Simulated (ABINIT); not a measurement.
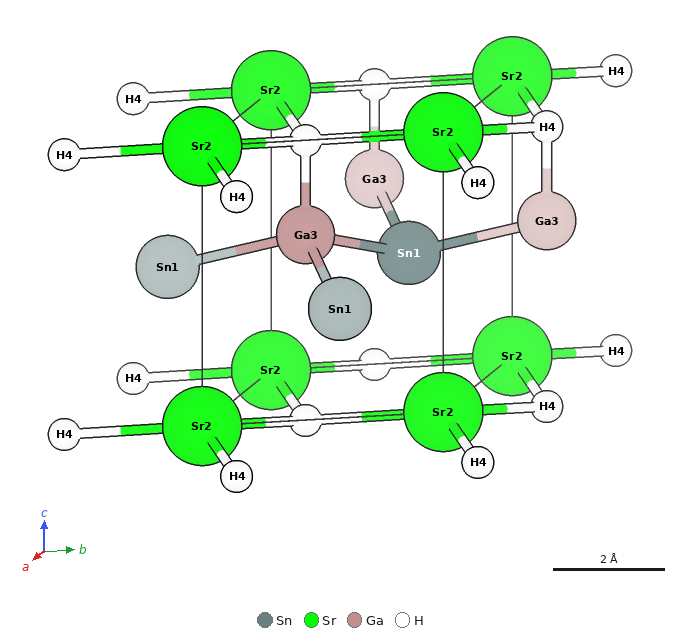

The structure as given in the input (ball-and-stick view of the cell of the calculation, seen slightly off an axis; neighbours outside the cell are drawn fainter; atoms are numbered from 1 in the order of the input). Near neighbours in the crystal (not all of them lie inside the picture): Sn has 3 Ga at 2.70 Å; Sr has 3 H at 2.61 Å; Ga has 1 H at 1.74 Å and 3 Sn at 2.70 Å; H has 1 Ga at 1.74 Å and 3 Sr at 2.61 Å.

Berry calculation, with input and output: SrGaSnH

The run: berry calculation of SrGaSnH (P3m1, 4 atoms in the cell). Method and program: Kohn-Sham DFT of a periodic cell, PBE, PseudoDojo NC SR PBE v0.4 stringent, no spin polarisation (ABINIT 10.8.3).

The structure derives from an entry of the Crystallography Open Database.

## Log
```
.Version 10.8.3 of ABINIT
 Symmetries : space group P3 m 1 (#156); Bravais hP (primitive hexag.)
================================================================================
 Values of the parameters that define the memory need of the present run
     intxc =       0    ionmov =       0      iscf =       7    lmnmax =       6
     lnmax =       6     mgfft =      72  mpssoang =       3    mqgrid =    3335
     natom =       4  nloc_mem =       1    nspden =       1   nspinor =       1
    nsppol =       1      nsym =       6    n1xccc =    2501    ntypat =       4
    occopt =       1   xclevel =       2
       mpw =       12586          nfft =      259200          nkpt =         100
================================================================================
================================================================================

--------------------------------------------------------------------------------
------------- Echo of variables that govern the present computation ------------
--------------------------------------------------------------------------------
 -outvars: echo values of preprocessed input variables --------
            acell      1.0000000000E+00  1.0000000000E+00  1.0000000000E+00 Bohr
              amu      1.18710000E+02  8.76200000E+01  6.97230000E+01
                       1.00794000E+00
         berryopt          -1
           diemac      6.00000000E+00
             ecut      5.70000000E+01 Hartree
                       outvar_i_n : Printing only first  50 k-points.
              ixc          11
                       outvar_i_n : Printing only first  50 k-points.
           kptopt           3
         kptrlatt        5    0    0      0    5    0      0    0    4
          kptrlen      3.92397850E+01
            natom           4
            nband          27
            ngfft          60      60      72
             nkpt         100
            nstep          80
             nsym           6
           ntypat           4
           prtden           0
        prtebands           0
           prteig           0
            prtwf           0
            rprim      8.4714532441E+00  0.0000000000E+00  0.0000000000E+00
                      -4.2357266220E+00  7.3364937163E+00  0.0000000000E+00
                       0.0000000000E+00  0.0000000000E+00  9.8099462582E+00
          spgroup         156
           tolvrs      1.00000000E-13
            typat      1  2  3  4
                       outvars : Printing only first  50 k-points.
           xangst      1.7639158861E-11  2.5882035200E+00  2.3469415184E+00
                       0.0000000000E+00  0.0000000000E+00  0.0000000000E+00
                       2.2414499985E+00  1.2941017600E+00  3.1178347179E+00
                       2.2414499985E+00  1.2941017600E+00  4.8620779167E+00
            xcart      3.3333179338E-11  4.8909958109E+00  4.4350767033E+00
                       0.0000000000E+00  0.0000000000E+00  0.0000000000E+00
                       4.2357266221E+00  2.4454979054E+00  5.8918537227E+00
                       4.2357266221E+00  2.4454979054E+00  9.1879956654E+00
             xred      3.3333333333E-01  6.6666666667E-01  4.5210000000E-01
                       0.0000000000E+00  0.0000000000E+00  0.0000000000E+00
                       6.6666666667E-01  3.3333333333E-01  6.0060000000E-01
                       6.6666666667E-01  3.3333333333E-01  9.3660000000E-01
            znucl       50.00000   38.00000   31.00000    1.00000

================================================================================

 chkinp: Checking input parameters for consistency.

================================================================================
== DATASET  1 ==================================================================

--- !DatasetInfo
iteration_state: {dtset: 1, }
dimensions: {natom: 4, nkpt: 100, mband: 27, nsppol: 1, nspinor: 1, nspden: 1, mpw: 12586, }
cutoff_energies: {ecut:  57.0, pawecutdg:  -1.0, }
electrons: {nelect:   5.40000000E+01, charge:   0.00000000E+00, occopt:   1.00000000E+00, tsmear:   1.00000000E-02, }
meta: {optdriver: 0, ionmov: 0, optcell: 0, iscf: 7, paral_kgb: 0, }
...

 Exchange-correlation functional for the present dataset will be:
  GGA: Perdew-Burke-Ernzerhof functional - ixc=11
  J.P.Perdew, K.Burke, M.Ernzerhof, PRL 77, 3865 (1996)

 Real(R)+Recip(G) space primitive vectors, cartesian coordinates (Bohr,Bohr^-1):
 R(1)=  8.4714532  0.0000000  0.0000000  G(1)=  0.1180435  0.0681524  0.0000000
 R(2)= -4.2357266  7.3364937  0.0000000  G(2)=  0.0000000  0.1363049  0.0000000
 R(3)=  0.0000000  0.0000000  9.8099463  G(3)=  0.0000000  0.0000000  0.1019374
 Unit cell volume ucvol=  6.0969565E+02 bohr^3
 Angles (23,13,12)=  9.00000000E+01  9.00000000E+01  1.20000000E+02 degrees

 getcut: wavevector=  0.0000  0.0000  0.0000  ngfft=  60  60  72
         ecut(hartree)=     57.000   => boxcut(ratio)=   2.08397

--- Pseudopotential description ------------------------------------------------
- pspini: atom type   1  psp file is ./Sn.upf
  50.00000  22.00000  171031                  znucl, zion, pspdat
12 -101130 2 -1 1628                          pspcod,pspxc,lmax,lloc,mmax
     nproj     2     2     2

- pspini: atom type   2  psp file is ./Sr.upf
  38.00000  10.00000  171031                  znucl, zion, pspdat
12 -101130 2 -1 1834                          pspcod,pspxc,lmax,lloc,mmax
     nproj     2     2     2

- pspini: atom type   3  psp file is ./Ga.upf
  31.00000  21.00000  171031                  znucl, zion, pspdat
12 -101130 2 -1 1902                          pspcod,pspxc,lmax,lloc,mmax
     nproj     2     2     2

- pspini: atom type   4  psp file is ./H.upf
   1.00000   1.00000  171031                  znucl, zion, pspdat
12 -101130 1 -1 1166                          pspcod,pspxc,lmax,lloc,mmax
     nproj     2     1     0

   3.36898780E+03                                ecore*ucvol(ha*bohr**3)
--------------------------------------------------------------------------------

  initberry: for direction 1, nkstr =   5, nstr =     20
  initberry: for direction 2, nkstr =   5, nstr =     20
  initberry: for direction 3, nkstr =   4, nstr =     25

================================================================================

--- !BeginCycle
iteration_state: {dtset: 1, }
solver: {iscf: 7, nstep: 80, nline: 4, wfoptalg: 0, }
tolerances: {tolvrs: 1.00E-13, }
...

     iter   Etot(hartree)      deltaE(h)  residm     vres2
 ETOT  1  -480.17661237907    -4.802E+02 4.889E-01 1.689E+05
 ETOT  2  -479.52062199879     6.560E-01 4.638E-01 3.851E+05
 ETOT  3  -499.67622119611    -2.016E+01 2.995E-01 7.340E+04
 ETOT  4  -503.00693620748    -3.331E+00 8.345E-02 2.764E+04
 ETOT  5  -503.71027625351    -7.033E-01 1.111E-02 1.689E+04
 ETOT  6  -504.01662981812    -3.064E-01 2.118E-03 1.221E+04
 ETOT  7  -504.37816656541    -3.615E-01 1.744E-03 6.433E+03
 ETOT  8  -504.57558641035    -1.974E-01 7.105E-04 3.297E+03
 ETOT  9  -504.66069202579    -8.511E-02 2.816E-04 1.863E+03
 ETOT 10  -504.77652774174    -1.158E-01 6.273E-03 2.490E+00
 ETOT 11  -504.77716404605    -6.363E-04 1.387E-03 1.574E+00
 ETOT 12  -504.77735304369    -1.890E-04 1.325E-03 4.268E-01
 ETOT 13  -504.77739164214    -3.860E-05 6.690E-05 4.745E-02
 ETOT 14  -504.77739678546    -5.143E-06 5.078E-05 4.553E-03
 ETOT 15  -504.77739753742    -7.520E-07 2.755E-06 8.925E-05
 ETOT 16  -504.77739765939    -1.220E-07 1.872E-06 2.562E-05
 ETOT 17  -504.77739768377    -2.438E-08 1.024E-07 2.757E-06
 ETOT 18  -504.77739768850    -4.730E-09 7.320E-08 1.149E-06
 ETOT 19  -504.77739768948    -9.873E-10 3.996E-09 4.851E-08
 ETOT 20  -504.77739768970    -2.186E-10 3.097E-09 1.895E-08
 ETOT 21  -504.77739768976    -5.593E-11 1.663E-10 1.945E-10
 ETOT 22  -504.77739768974     1.370E-11 1.345E-10 6.055E-10
 ETOT 23  -504.77739768979    -4.604E-11 7.096E-12 5.515E-11
 ETOT 24  -504.77739768976     3.007E-11 5.733E-12 6.790E-12
 ETOT 25  -504.77739768978    -2.223E-11 7.778E-13 4.959E-12
 ETOT 26  -504.77739768976     2.143E-11 3.790E-13 6.514E-13
 ETOT 27  -504.77739768974     1.972E-11 1.731E-13 2.021E-13
 ETOT 28  -504.77739768977    -3.007E-11 8.759E-14 1.586E-13
 ETOT 29  -504.77739768977    -3.013E-12 4.087E-14 3.802E-14

 At SCF step   29       vres2   =  3.80E-14 < tolvrs=  1.00E-13 =>converged.

 Computing the polarization (Berry phase) for reciprocal vector:
  0.20000  0.00000  0.00000 (in reduced coordinates)
  0.02361  0.01363  0.00000 (in cartesian coordinates - atomic units)
 Number of strings:    20
 Number of k points in string:    5

 Summary of the results
 Electronic Berry phase    -6.988922207E-04
            Ionic phase     1.554312234E-15
            Total phase    -6.988922207E-04
    Remapping in [-1,1]    -6.988922207E-04

           Polarization    -8.409799852E-06 (a.u. of charge)/bohr^2
           Polarization    -4.811647332E-04 C/m^2

 Computing the polarization (Berry phase) for reciprocal vector:
  0.00000  0.20000  0.00000 (in reduced coordinates)
  0.00000  0.02726  0.00000 (in cartesian coordinates - atomic units)
 Number of strings:    20
 Number of k points in string:    5

 Summary of the results
 Electronic Berry phase     6.989386152E-04
            Ionic phase    -6.106226635E-16
            Total phase     6.989386152E-04
    Remapping in [-1,1]     6.989386152E-04

           Polarization     8.410358119E-06 (a.u. of charge)/bohr^2
           Polarization     4.811966744E-04 C/m^2

 Computing the polarization (Berry phase) for reciprocal vector:
  0.00000  0.00000  0.25000 (in reduced coordinates)
  0.00000  0.00000  0.02548 (in cartesian coordinates - atomic units)
 Number of strings:    25
 Number of k points in string:    4

 Summary of the results
 Electronic Berry phase    -6.340428523E-01
            Ionic phase    -5.046000000E-01
            Total phase    -1.138642852E+00
    Remapping in [-1,1]     8.613571477E-01

           Polarization     1.385915634E-02 (a.u. of charge)/bohr^2
           Polarization     7.929483910E-01 C/m^2

 Polarization in cartesian coordinates (a.u.):
 (the sum of the electronic and ionic Berry phase has been folded into [-1, 1])
     Electronic berry phase:       -0.145665229E-04   0.841035812E-05  -0.102016905E-01
     Ionic:                         0.258386526E-16  -0.734764851E-17  -0.811896703E-02
     Total:                        -0.145665229E-04   0.841035812E-05   0.138591563E-01

 Polarization in cartesian coordinates (C/m^2):
 (the sum of the electronic and ionic Berry phase has been folded into [-1, 1])
     Electronic berry phase:       -0.833420206E-03   0.481196674E-03  -0.583687337E+00
     Ionic:                         0.147835247E-14  -0.420393993E-15  -0.464524802E+00
     Total:                        -0.833420206E-03   0.481196674E-03   0.792948391E+00

 Cartesian components of stress tensor (hartree/bohr^3)
  sigma(1 1)= -3.37577985E-06  sigma(3 2)=  0.00000000E+00
  sigma(2 2)= -3.37577969E-06  sigma(3 1)=  0.00000000E+00
  sigma(3 3)=  1.35973268E-05  sigma(2 1)= -6.17439986E-14

--- !ResultsGS
iteration_state: {dtset: 1, }
comment   : Summary of ground state results
lattice_vectors:
- [  8.4714532,   0.0000000,   0.0000000, ]
- [ -4.2357266,   7.3364937,   0.0000000, ]
- [  0.0000000,   0.0000000,   9.8099463, ]
lattice_lengths: [   8.47145,    8.47145,    9.80995, ]
lattice_angles: [ 90.000,  90.000, 120.000, ] # degrees, (23, 13, 12)
lattice_volume:   6.0969565E+02
convergence: {deltae: -3.013E-12, res2:  3.802E-14, residm:  4.087E-14, diffor: null, }
etotal    :  -5.04777398E+02
entropy   :   0.00000000E+00
fermie    :   2.52437608E-01
cartesian_stress_tensor: # hartree/bohr^3
- [ -3.37577985E-06,  -6.17439986E-14,   0.00000000E+00, ]
- [ -6.17439986E-14,  -3.37577969E-06,   0.00000000E+00, ]
- [  0.00000000E+00,   0.00000000E+00,   1.35973268E-05, ]
pressure_GPa:  -6.7136E-02
xred      :
- [  3.3333E-01,   6.6667E-01,   4.5210E-01, Sn]
- [  0.0000E+00,   0.0000E+00,   0.0000E+00, Sr]
- [  6.6667E-01,   3.3333E-01,   6.0060E-01, Ga]
- [  6.6667E-01,   3.3333E-01,   9.3660E-01,  H]
cartesian_forces: # hartree/bohr
- [  1.90212922E-28,   1.10966422E-28,   5.50468070E-05, ]
- [ -6.20799354E-29,  -3.92826867E-29,  -3.46714409E-04, ]
- [ -6.40664933E-29,  -3.58418674E-29,   2.66031071E-04, ]
- [ -6.40664933E-29,  -3.58418674E-29,   2.56365313E-05, ]
force_length_stats: {min:   2.56365313E-05, max:   3.46714409E-04, mean:   1.73357205E-04, }
...

 Integrated electronic density in atomic spheres:
 ------------------------------------------------
 Atom  Sphere_radius  Integrated_density
    1        2.00000         18.53847041
    2        2.00000          6.72810790
    3        2.00000         18.81780087
    4        2.00000          1.39665662
================================================================================

 ----iterations are completed or convergence reached----

 Mean square residual over all n,k,spin=   19.527E-18; max=  40.869E-15
 reduced coordinates (array xred) for    4 atoms
       0.333333333333      0.666666666667      0.452100000000
       0.000000000000      0.000000000000      0.000000000000
       0.666666666667      0.333333333333      0.600600000000
       0.666666666667      0.333333333333      0.936600000000
 rms dE/dt=  1.2540E-03; max dE/dt=  3.5849E-03; dE/dt below (all hartree)
    1      -0.000000000000      0.000000000000     -0.000356398475
    2      -0.000000000000      0.000000000000      0.003584857465
    3       0.000000000000      0.000000000000     -0.002426142766
    4       0.000000000000      0.000000000000     -0.000067885252

 cartesian coordinates (angstrom) at end:
    1      0.00000000001764     2.58820351997681     2.34694151841802
    2      0.00000000000000     0.00000000000000     0.00000000000000
    3      2.24144999849220     1.29410175998841     3.11783471789840
    4      2.24144999849220     1.29410175998841     4.86207791672267

 cartesian forces (hartree/bohr) at end:
    1      0.00000000000000     0.00000000000000     0.00005504680700
    2     -0.00000000000000    -0.00000000000000    -0.00034671440929
    3     -0.00000000000000    -0.00000000000000     0.00026603107098
    4     -0.00000000000000    -0.00000000000000     0.00002563653132
 frms,max,avg= 1.2736784E-04 3.4671441E-04   0.000E+00  0.000E+00 -1.872E-05 h/b

 cartesian forces (eV/Angstrom) at end:
    1      0.00000000000000     0.00000000000000     0.00283062062578
    2     -0.00000000000000    -0.00000000000000    -0.01782877176186
    3     -0.00000000000000    -0.00000000000000     0.01367986769197
    4     -0.00000000000000    -0.00000000000000     0.00131828344410
 frms,max,avg= 6.5495176E-03 1.7828772E-02   0.000E+00  0.000E+00 -9.624E-04 e/A
 length scales=  1.000000000000  1.000000000000  1.000000000000 bohr
              =  0.529177210544  0.529177210544  0.529177210544 angstroms
 Fermi (or HOMO) energy (hartree) =   0.25244   Average Vxc (hartree)=  -0.35337
 Eigenvalues (hartree) for nkpt= 100  k points:
 kpt#   1, nband= 27, wtk=  0.01000, kpt=  0.0000  0.0000  0.0000 (reduced coord)
  -5.03631   -4.49044   -3.22598   -3.22540   -3.22540   -2.86555   -2.86555   -2.86411
  -1.06783   -0.52169   -0.52169   -0.51923   -0.51923   -0.51886   -0.40916   -0.40449
  -0.40449   -0.30020   -0.29803   -0.29803   -0.29697   -0.29697   -0.10706    0.07228
   0.18040    0.23083    0.23083
 prteigrs : prtvol=0 or 1, do not print more k-points.

--- !EnergyTerms
iteration_state     : {dtset: 1, }
comment             : Components of total free energy in Hartree
kinetic             :  2.07105717930098E+02
hartree             :  2.15435840968315E+02
xc                  : -6.15983600626101E+01
Ewald energy        : -2.26368344793030E+02
psp_core            :  5.52568777263672E+00
local_psp           : -5.84495914139889E+02
non_local_psp       : -6.03820253652955E+01
total_energy        : -5.04777397689775E+02
total_energy_eV     : -1.37356927367776E+04
band_energy         : -6.73807547620651E+01
...

 Cartesian components of stress tensor (hartree/bohr^3)
  sigma(1 1)= -3.37577985E-06  sigma(3 2)=  0.00000000E+00
  sigma(2 2)= -3.37577969E-06  sigma(3 1)=  0.00000000E+00
  sigma(3 3)=  1.35973268E-05  sigma(2 1)= -6.17439986E-14

-Cartesian components of stress tensor (GPa)         [Pressure= -6.7136E-02 GPa]
- sigma(1 1)= -9.93188721E-02  sigma(3 2)=  0.00000000E+00
- sigma(2 2)= -9.93188675E-02  sigma(3 1)=  0.00000000E+00
- sigma(3 3)=  4.00047165E-01  sigma(2 1)= -1.81657116E-09

== END DATASET(S) ==============================================================
================================================================================

 -outvars: echo values of variables after computation  --------
            acell      1.0000000000E+00  1.0000000000E+00  1.0000000000E+00 Bohr
           etotal     -5.0477739769E+02
            fcart      1.9021292207E-28  1.1096642152E-28  5.5046806999E-05
                      -6.2079935401E-29 -3.9282686687E-29 -3.4671440929E-04
                      -6.4066493334E-29 -3.5841867415E-29  2.6603107098E-04
                      -6.4066493334E-29 -3.5841867415E-29  2.5636531316E-05
            rprim      8.4714532441E+00  0.0000000000E+00  0.0000000000E+00
                      -4.2357266220E+00  7.3364937163E+00  0.0000000000E+00
                       0.0000000000E+00  0.0000000000E+00  9.8099462582E+00
           strten     -3.3757798467E-06 -3.3757796918E-06  1.3597326764E-05
                       0.0000000000E+00  0.0000000000E+00 -6.1743998599E-14
           xangst      1.7639158861E-11  2.5882035200E+00  2.3469415184E+00
                       0.0000000000E+00  0.0000000000E+00  0.0000000000E+00
                       2.2414499985E+00  1.2941017600E+00  3.1178347179E+00
                       2.2414499985E+00  1.2941017600E+00  4.8620779167E+00
             xred      3.3333333333E-01  6.6666666667E-01  4.5210000000E-01
                       0.0000000000E+00  0.0000000000E+00  0.0000000000E+00
                       6.6666666667E-01  3.3333333333E-01  6.0060000000E-01
                       6.6666666667E-01  3.3333333333E-01  9.3660000000E-01
 Calculation completed.
```

This output came from the following input.

## The input
```
# Pseudopotentials
pp_dirpath "./"
pseudos "Sn.upf, Sr.upf, Ga.upf, H.upf"

# Structure
acell 3*1.0
rprim
     8.4714532441     0.0000000000     0.0000000000
    -4.2357266220     7.3364937163     0.0000000000
     0.0000000000     0.0000000000     9.8099462582
ntypat 4
znucl 50 38 31 1
natom 4
typat 1 2 3 4
xred
            1/3            2/3   0.4521000000
            0.0            0.0            0.0
            2/3            1/3   0.6006000000
            2/3            1/3   0.9366000000

# Plane-wave basis
ecut 57.0

# k points
kptopt 3
ngkpt 5 5 4
nshiftk 1
shiftk 0.0 0.0 0.0
istwfk *1

# Exchange and correlation
ixc 11

# Bands and occupations
nband 27
occopt 1

# SCF cycle
nstep 80
diemac 6.0
tolvrs 1.0e-13

# Output
iomode 3
prteig 0
prtebands 0
prtwf 0
prtden 0

# Berry phase
berryopt -1
rfdir 1 1 1
```

Command:
```bash
abinit run.abi > log 2>&1
```

## Summary

- outcome: converged
- space group (tolerance 0.01 Å): P3m1 (156)
- electrons treated: 54
- free energy: −13735.6927 eV
- Fermi energy of the self-consistent step: 6.869 eV
- pressure: −0.07 GPa
- largest force (length of the vector): 0.018 eV/Å
- hardware: 1 thread of Arm Neoverse V2, 24 GiB of memory available, shared host
- wall time: 53 min
- peak memory: 0.7 GiB
